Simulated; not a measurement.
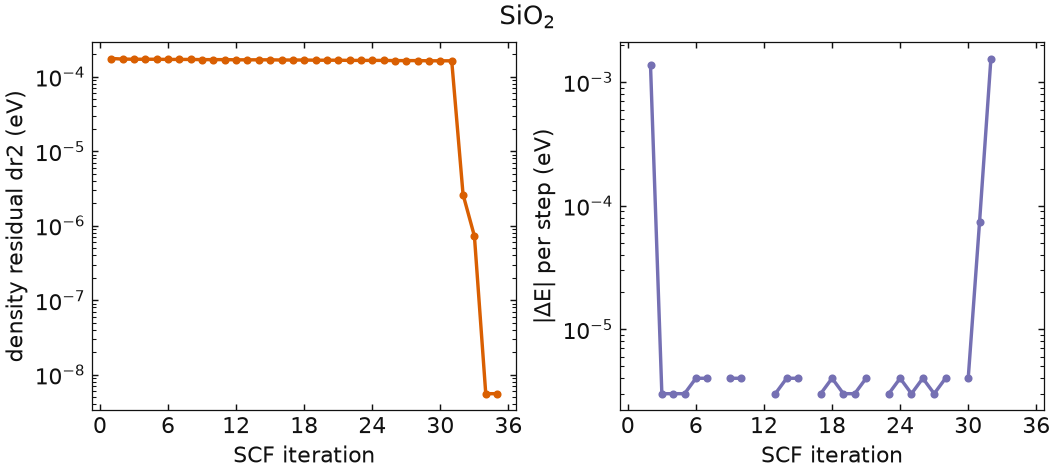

The plot shows the SCF iterations of a calculation: density residual dr2, step-to-step change of the Harris–Foulkes energy. Energy differences below 3 × 10⁻⁶ eV aren't drawn. The starting density is a sum of atomic densities corrected by a trained network, so the first residual is already small.

SiO2 (6 atoms in the cell), run with an electronic-structure code.

```
crystal:
  lattice:
    - [-2.5133693365, 2.5133693365, 3.6893904771]
    - [2.5133693365, -2.5133693365, 3.6893904771]
    - [2.5133693365, 2.5133693365, -3.6893904771]
  atoms:
    - { symbol: Si, position: [0.0, 0.0, 0.0] }
    - { symbol: Si, position: [0.75, 0.25, 0.5] }
    - { symbol: O, position: [0.9670112792, 0.625, 0.8420112792] }
    - { symbol: O, position: [0.375, 0.2170112792, 0.3420112792] }
    - { symbol: O, position: [0.7829887208, 0.125, 0.1579887208] }
    - { symbol: O, position: [0.875, 0.0329887208, 0.6579887208] }
basis:
  ecutwfc: 420
kpoints:
  mp_grid: { grid: [8, 8, 8] }
hamiltonian:
  xc: pbe
scf:
  occupations: { method: gaussian, width: 0.02 }
  mixing: { algorithm: anderson, beta: 0.001, ndim: 1 }
  max_iter: 60
output:
  forces: true
  eigenvalues: true
  stress: true
```

Command:
```bash
dft run input.yaml --threads 2 --pin off --max-ram 5120MiB --backend cpu --events-out ev --progress --plain --runs-dir out
```

Did the calculation converge?

The run converged; it took 35 iterations. Up to iteration 31 density mixing fails to converge: the residual never comes down: it stays between about 1.6 × 10⁻⁴ and 1.8 × 10⁻⁴. After iteration 31 the program gave up density mixing and went on by direct minimisation of the free energy, which closed the SCF.

What is the residual at the start and at the end?

It starts near 2 × 10⁻⁴ and ends near 6 × 10⁻⁹ eV.

Is anything amiss with this input?

The input holds an odd setting (mixing far too weak). The SCF closed; whether the result suffers isn't judged here.
